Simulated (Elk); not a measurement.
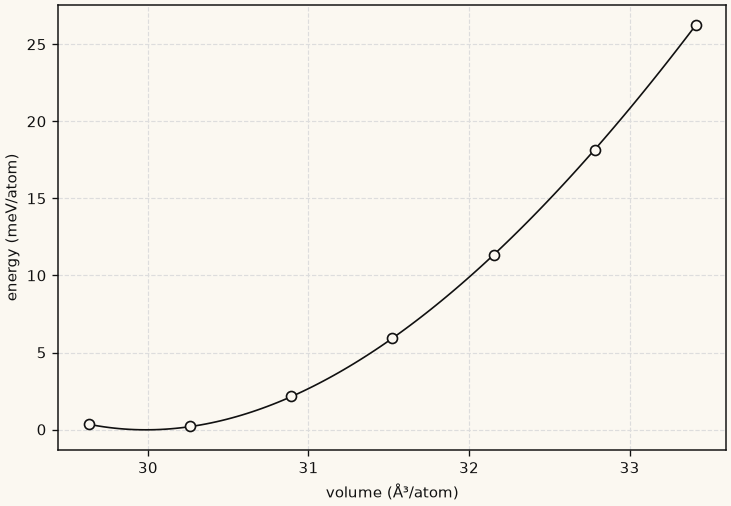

The picture above shows the energy against volume for TlBr, space group Pm-3m (No. 221).

Structure:
```
CELL_PARAMETERS angstrom
3.98000 0.00000 0.00000
0.00000 3.98000 0.00000
0.00000 0.00000 3.98000
ATOMIC_POSITIONS crystal
Tl 0.00000 0.00000 0.00000
Br 0.50000 0.50000 0.50000
```

Computed with Elk 11.2.3 (patched build): all-electron LAPW DFT, no spin polarisation; energies at scaled volumes of the given cell, shape and fractions fixed, counted from the fit's minimum, third-order Birch-Murnaghan fit. Level: PBEsol.

- k mesh: 7×7×7
- occupations: Fermi–Dirac
- smearing width: 0.05 eV
- potentials: APW+lo converged
- program settings: rgkmax 10

This calculation gives: equilibrium volume 29.99 Å³/atom and bulk modulus 26.8 GPa.

Now Tl is replaced by Cs on all its sites, which gives CsBr in the same structure. The second calculation uses k mesh 6×6×6. Predict the effect.

The equilibrium volume rises from 29.99 to 38.19 Å³/atom (+27 %) and the bulk modulus falls from 26.8 to 16.1 GPa (−40 %).

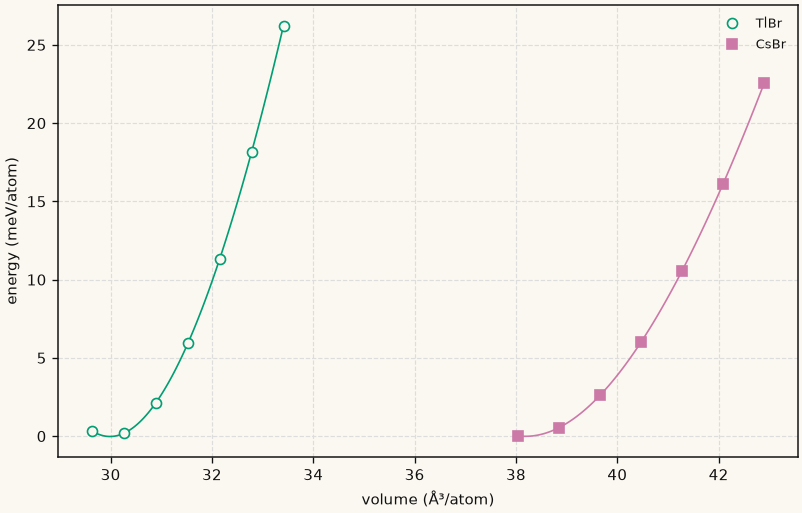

The two results together.

For TlBr, limits of the calculation: spin-orbit coupling left out, heavy elements.

For CsBr, limits of the calculation: the fit and the printed pressures don't fully agree, or the minimum lies near the end of the range.

V0 and the bulk modulus come from third-order Birch–Murnaghan fits.

Of two timed runs behind this (PBEsol single point; inputs of 2 atoms), the shorter took 2.5 min of wall time and the longer 5.6 min, on 4 threads of Intel Xeon 6975P-C (Granite Rapids) or Intel Xeon at 2.5 GHz (Skylake/Cascade Lake). Launch command: `OMP_NUM_THREADS=4 elk`. The hosts were shared, so the times are rough.
